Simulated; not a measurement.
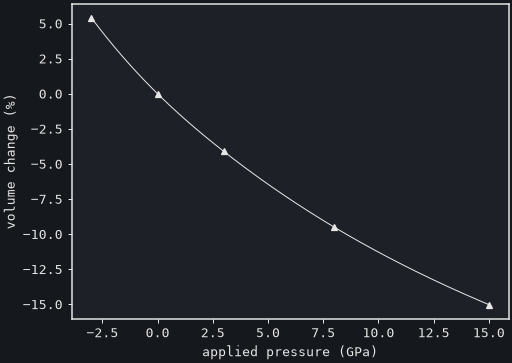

The picture above shows the volume change against applied pressure for AlGaAs₂, space group R3m (No. 160).

Starting cell:
```
CELL_PARAMETERS angstrom
2.02860 1.17120 6.62390
-2.02860 1.17120 6.62390
0.00000 -2.34240 6.62390
ATOMIC_POSITIONS crystal
Al 0.99970 0.99970 0.99970
Ga 0.50020 0.50020 0.50020
As 0.12460 0.12460 0.12460
As 0.62550 0.62550 0.62550
```

Calculation: volume, enthalpy and cell of a crystal along a series of hydrostatic pressures at zero temperature, keeping its symmetry; changes are against the given cell; the k mesh follows the cell and the gap; plane waves with PAW datasets, Γ-centred k mesh; energies extrapolated to zero smearing. Level: PBE, no spin polarisation.

wave cutoff 420 eV; occupations Gaussian; k mesh at zero pressure 12×12×12; smearing width at zero pressure 0.02 eV.

From this curve and the settings, what does the calculation give for the band gap, change of a and enthalpy change at the same points?

The band gap stays open and runs from 0.365 eV at applied pressure −3 GPa to 1.186 eV at 15 GPa, with its largest value, 1.268 eV, at 8 GPa. The change of a falls from 1.77 % at applied pressure −3 GPa to −5.30 % at 15 GPa. The enthalpy change rises from −0.45 eV/atom at applied pressure −3 GPa to 2.02 eV/atom at 15 GPa.

| applied pressure (GPa) | band gap (eV) | change of a (%) | enthalpy change (eV/atom) |
| --- | --- | --- | --- |
| −3 | 0.365 | 1.77 | −0.45 |
| 0 | 0.683 | 0.00 | 0.00 |
| 3 | 0.934 | −1.40 | 0.43 |
| 8 | 1.268 | −3.29 | 1.12 |
| 15 | 1.186 | −5.30 | 2.02 |

Limits of the calculation: a crossing between the sampled k points may be missed.

Run times: 5 timed runs behind this (inputs of 4 atoms) took 58 s to 3.2 min of wall time each (median 2.5 min), on 1 to 4 threads of Arm Neoverse V2. Of these: PBE cell relaxation, 58 s on 4 threads. Launch command of the longest: `dft run input.yaml --threads 1 --pin off --max-ram 2560MiB --backend cpu --events-out ev --progress --plain --runs-dir out`. The hosts were shared, so the times are rough. The program was a development build.
